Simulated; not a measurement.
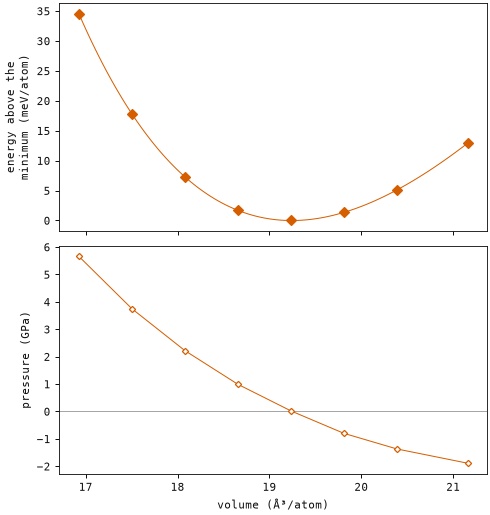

Calculation: third-order Birch-Murnaghan fit to density functional energies at scaled volumes of the given relaxed cell, shape and atoms relaxed at each volume (as far as symmetry leaves them free); energies count from the fitted minimum; plane waves with PAW datasets, Γ-centred k mesh. Level: PBE with D3(BJ), no spin polarisation.

- wave cutoff: 420 eV
- k mesh: 10×10×10
- occupations: Gaussian
- smearing width: 0.02 eV

Cell as given: a = 6.081 Å, b = 6.081 Å, c = 6.081 Å, α = 144.09°, β = 144.09°, γ = 51.70°; 4 atoms.

Caption: Energy above the minimum and pressure against volume for HgF, space group I4/mmm (No. 139).

A third-order Birch–Murnaghan fit gives V0 = 19.24 Å³/atom, B0 = 28.1 GPa. The energy above the minimum is 34.5 meV/atom at volume 16.925 Å³/atom and 12.9 meV/atom at 21.157 Å³/atom; the lowest computed point is at volume 19.233 Å³/atom (0.0 meV/atom). The pressure falls from 5.66 GPa at volume 16.925 Å³/atom to −1.89 GPa at 21.157 Å³/atom, and changes sign near 19.25 Å³/atom.

One of the inputs:
```
crystal:
  lattice:
    - [-1.8664127573, 1.8664127573, 5.4817850965]
    - [1.8664127573, -1.8664127573, 5.4817850965]
    - [1.8664127573, 1.8664127573, -5.4817850965]
  atoms:
    - { symbol: Hg, position: [0.1161284276, 0.1161284276, 0.0] }
    - { symbol: Hg, position: [0.8838715724, 0.8838715724, 0.0] }
    - { symbol: F, position: [0.3127948328, 0.3127948328, 0.0] }
    - { symbol: F, position: [0.6872051672, 0.6872051672, 0.0] }
basis:
  ecutwfc: 420
kpoints:
  mp_grid: { grid: [10, 10, 10] }
hamiltonian:
  xc: pbe
  dispersion: d3bj
scf:
  occupations: { method: gaussian, width: 0.02 }
output:
  forces: true
  stress: true
  eigenvalues: true
  write_density: true
  write_potential: true
  elf: true
  volumetric_format: npy
relax:
  adjacent_minimum: "off"
  f_tol: 0.005
  max_steps: 80
  cell: { stress_tol: 0.05 }
```

Command:
```bash
dft run input.yaml --threads 1 --pin off --max-ram 2560MiB --backend cpu --events-out ev --progress --plain --runs-dir out
```

Wall time of the runs with 4 atoms in the input, where recorded: PBE+D3(BJ) fixed-volume relaxation (7 runs), 60 s to 1.8 min each; PBE+D3(BJ) cell relaxation, 93 s. They ran on one thread of Arm Neoverse V1. The times give a sense of scale, and aren't a controlled comparison. The hosts were shared, and the program was a development build.
